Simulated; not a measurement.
System: Rh (interface cell).

The calculation's input:

```
crystal:
  lattice:
    - [3.8299780579, 0.0, 0.0]
    - [0.0, 6.0557270258, 0.0]
    - [0.0, 0.0, 12.4114540515]
  atoms:
    - { symbol: Rh, position: [0.0, 0.0, 0.0] }
    - { symbol: Rh, position: [0.0, 0.6, 0.0975828779] }
    - { symbol: Rh, position: [0.0, 0.4, 0.3903315116] }
    - { symbol: Rh, position: [0.5, 0.3, 0.9939571947] }
    - { symbol: Rh, position: [0.5, 0.9, 0.1463743168] }
    - { symbol: Rh, position: [0.5, 0.1, 0.3415400726] }
    - { symbol: Rh, position: [0.5, 0.7, 0.4939571947] }
    - { symbol: Rh, position: [0.5, 0.5, 0.2439571947] }
    - { symbol: Rh, position: [0.0, 0.2, 0.1951657558] }
    - { symbol: Rh, position: [0.0, 0.8, 0.2927486337] }
    - { symbol: Rh, position: [0.0, 0.6, 0.8903315116] }
    - { symbol: Rh, position: [0.0, 0.4, 0.5975828779] }
    - { symbol: Rh, position: [0.5, 0.9, 0.8415400726] }
    - { symbol: Rh, position: [0.5, 0.1, 0.6463743168] }
    - { symbol: Rh, position: [0.5, 0.5, 0.7439571947] }
    - { symbol: Rh, position: [0.0, 0.2, 0.7927486337] }
    - { symbol: Rh, position: [0.0, 0.8, 0.6951657558] }
    - { symbol: Rh, position: [0.0, 1.0, 0.5] }
basis:
  ecutwfc: 420
kpoints:
  mp_grid: { grid: [10, 6, 3] }
hamiltonian:
  xc: pbe
scf:
  occupations: { method: gaussian, width: 0.1 }
output:
  forces: true
  stress: true
  eigenvalues: true
  populations: true
  write_density: true
  write_potential: true
  elf: true
  volumetric_format: npy
relax:
  adjacent_minimum: "off"
  f_tol: 0.02
  max_steps: 60
  cell: { fix: [a, b, alpha, beta, gamma], stress_tol: 0.1 }
```

Run with:

```sh
dft run input.yaml --threads 4 --pin off --max-ram 11264MiB --backend cpu --events-out ev --progress --plain --runs-dir out
```

The fields are those of the relaxed geometry.

Computed pressure about −3 GPa in this cell; computed without spin polarisation.

Level of theory: DFT PBE, scalar-relativistic, plane waves, PAW.

> What can the converged valence pseudo-density and electron localisation function tell about the bonding?

Rh–Rh (2.72 Å): ρ at the midpoint is about 0.34 e/Å³; the ELF is about 0.30 at the midpoint; no shared electron pair shows on this line.

> Metal or insulator at this level of theory?

It has no gap at the Fermi level in this calculation.

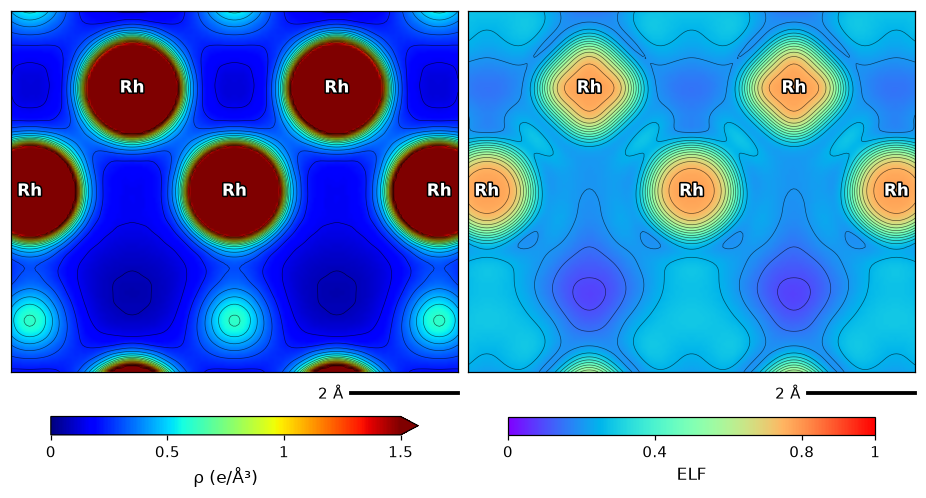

Computed valence pseudo-density and electron localisation function on the (001) plane of the calculation cell, in this order. 

Core electrons are frozen (PAW), and the valence fields are smoothed inside the atomic spheres.

Cost: the PBE cell relaxation behind this (18 atoms in its input) took 5.3 min on 4 threads of Intel Xeon 6975P-C (Granite Rapids), with a peak memory of 2.5 GiB. The host was shared, and the program was a development build.
